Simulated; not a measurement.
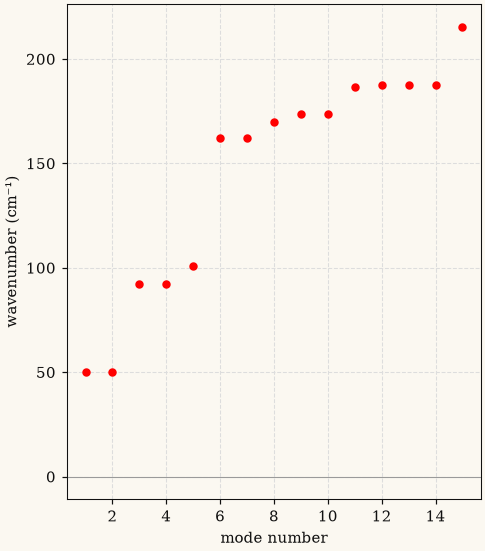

The picture above shows the zone-centre optical phonon frequencies (the three acoustic modes are left out) for Ta₂Se, space group P4/nmm (No. 129).

Structure:
```
CELL_PARAMETERS angstrom
3.32991 0.00000 0.00000
0.00000 3.32991 0.00000
0.00000 0.00000 9.76262
ATOMIC_POSITIONS crystal
Ta 0.50000 0.00000 0.75724
Ta 0.00000 0.50000 0.24276
Ta 0.50000 0.00000 0.07663
Ta 0.00000 0.50000 0.92337
Se 0.50000 0.00000 0.36533
Se 0.00000 0.50000 0.63467
```

Calculation: harmonic phonon frequencies at the zone centre with atoms at rest in the given cell, without the long-range term of polar modes, the three translations left out, imaginary frequencies are negative; plane waves with PAW datasets, Γ-centred k mesh. Level: LDA, no spin polarisation.

```
       setting            value
   wave cutoff           420 eV
        k mesh          10×10×4
   occupations      Fermi–Dirac
smearing width          0.15 eV
      pressure            0 GPa
 phonon method  linear response
```

### What do the frequencies say about stability?

No frequency is imaginary, so the structure is stable to these displacements (zone-boundary modes weren't tested here).

### Where does the highest mode lie?

The highest mode lies at 215.5 cm⁻¹.

Keep in mind: metal sensitive to the k mesh.

The computed values:

```json
{"frequency (cm⁻¹)": "50.0"}
{"frequency (cm⁻¹)": "50.0"}
{"frequency (cm⁻¹)": "92.3"}
{"frequency (cm⁻¹)": "92.3"}
{"frequency (cm⁻¹)": "100.9"}
{"frequency (cm⁻¹)": "162.0"}
{"frequency (cm⁻¹)": "162.0"}
{"frequency (cm⁻¹)": "170.0"}
{"frequency (cm⁻¹)": "173.4"}
{"frequency (cm⁻¹)": "173.4"}
{"frequency (cm⁻¹)": "186.7"}
{"frequency (cm⁻¹)": "187.4"}
{"frequency (cm⁻¹)": "187.5"}
{"frequency (cm⁻¹)": "187.5"}
{"frequency (cm⁻¹)": "215.5"}
```

The LDA phonon run behind this took 3.8 min of wall time on 2 threads of virtual AMD Turin (Zen 5), with a peak memory of 2 GiB. Launch command: `dft run input.yaml --threads 2 --pin off --max-ram 6144MiB --backend cpu --events-out ev --progress --plain --runs-dir out`. The host was shared, and the program was a development build.
